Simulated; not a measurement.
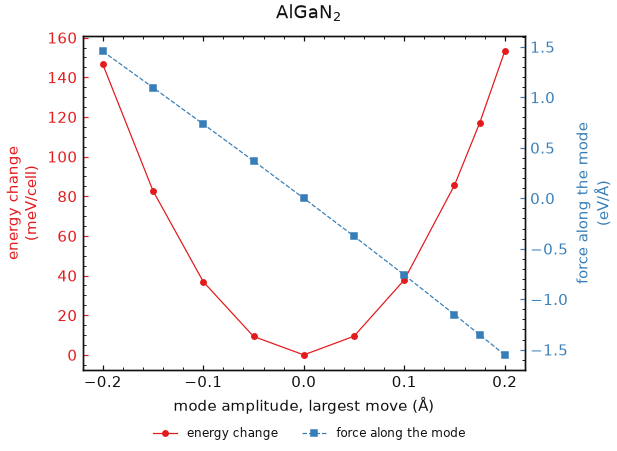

Caption: Energy change and force along the mode against mode amplitude for AlGaN₂, space group P3m1 (No. 156).

The energy rises on both sides of the starting structure, which is therefore a minimum along this path. The energy change is 146.5 meV/cell at mode amplitude −0.200 Å and 153.1 meV/cell at 0.200 Å; the lowest computed point is at mode amplitude 0.000 Å (0.0 meV/cell). The force along the mode falls from 1.46 eV/Å at mode amplitude −0.200 Å to −1.55 eV/Å at 0.200 Å, and changes sign near 0.000 Å. The harmonic force constant k (E = k x²/2 near the start) is 7.45 eV/Å². The phonon wavenumber is 186 cm⁻¹.

Computed with an electronic-structure code: a normal mode of the cell frozen into a crystal at growing amplitude, by plane-wave density functional theory with PAW datasets, free energies less that of the undisturbed cell; scalar-relativistic. Level: LDA, no spin polarisation.

| setting | value |
| --- | --- |
| wave cutoff | 420 eV |
| k mesh | 12×12×6 |
| occupations | Gaussian |
| smearing width | 0.05 eV |
| k shift | (0, 0, 0) (mesh steps) |
| start | as given |

The given structure:
```xyz
4
Lattice="3.1453 0.0000 0.0000 -1.5726 2.7239 0.0000 0.0000 0.0000 5.0969" Properties=species:S:1:pos:R:3 pbc="T T T"
Al    0.0000    0.0000    5.0931
Ga    1.5726    0.9080    2.5340
N     1.5726    0.9080    0.5699
N     0.0000    0.0000    3.2017
```

Displacement pattern for amplitude 1 (x, y, z for each atom, in the order of the cell):
| atom | x | y | z |
| --- | --- | --- | --- |
| Al1 | 0.71 | 0.71 | 0.00 |
| Ga2 | −0.36 | −0.36 | 0.00 |
| N3 | 0.66 | 0.66 | 0.00 |
| N4 | −0.24 | −0.24 | 0.00 |

Limits of the calculation: reference crystal is not relaxed.

Timing: 10 of the runs behind this (LDA single point; inputs of 4 atoms) took 1.8 to 8.9 s of wall time each (median 6.6 s), on 2 threads of Intel Xeon 6975P-C (Granite Rapids). Launch command: `dft run input.yaml --threads 2 --pin off --max-ram 5120MiB --backend cpu --events-out ev --progress --plain --runs-dir out`. The hosts were shared with other jobs. The program was a development build.
